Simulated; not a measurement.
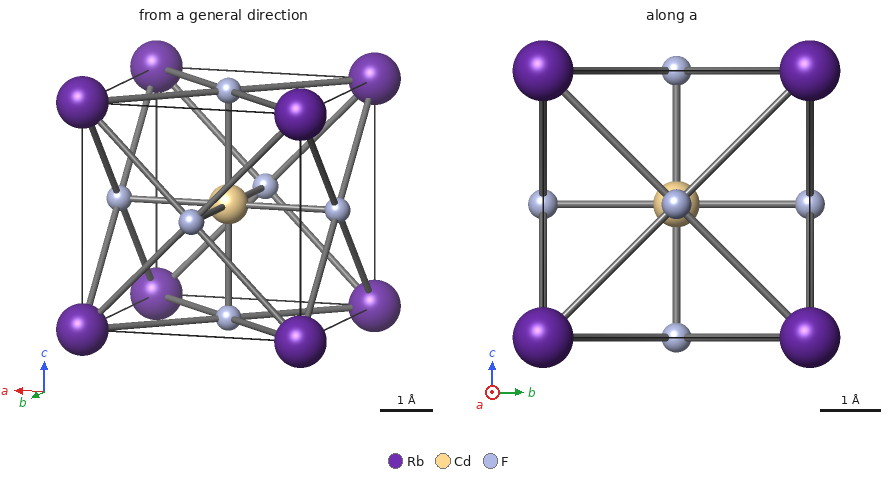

Crystal structure, ball-and-stick style, seen from a general direction and along the a axis. The conventional unit cell is outlined; an atom on or near a face, edge or corner is repeated at each equivalent position.

Bond cut-offs: Cd–F up to 2.61 Å, F–Rb up to 3.60 Å (cut-off distances).

### What composition does the cell have?

RbCdF$_{3}$. The cell holds 1 Rb, 1 Cd, 3 F, counting shared atoms by their share.

### What space-group symmetry does the structure have?

Pm-3m (No. 221), with Rb on 1a, Cd on 1b and F on 3c.

### Give the prototype.

Cubic perovskite.

The initial geometry was a structure listed in the Materials Project, with elements exchanged, so it need not be a known form of the compound. Earlier steps of the study may have refined or changed the cell and positions. It went into a calculation with the program.

Time and hardware: the run behind this (5 atoms in its input, 3 SCF iterations) needed 7.7 s of wall time on one thread of Intel Xeon Platinum 8488C (Sapphire Rapids), with a peak memory of 0.42 GiB. The host was shared with other jobs. The program was a development build.
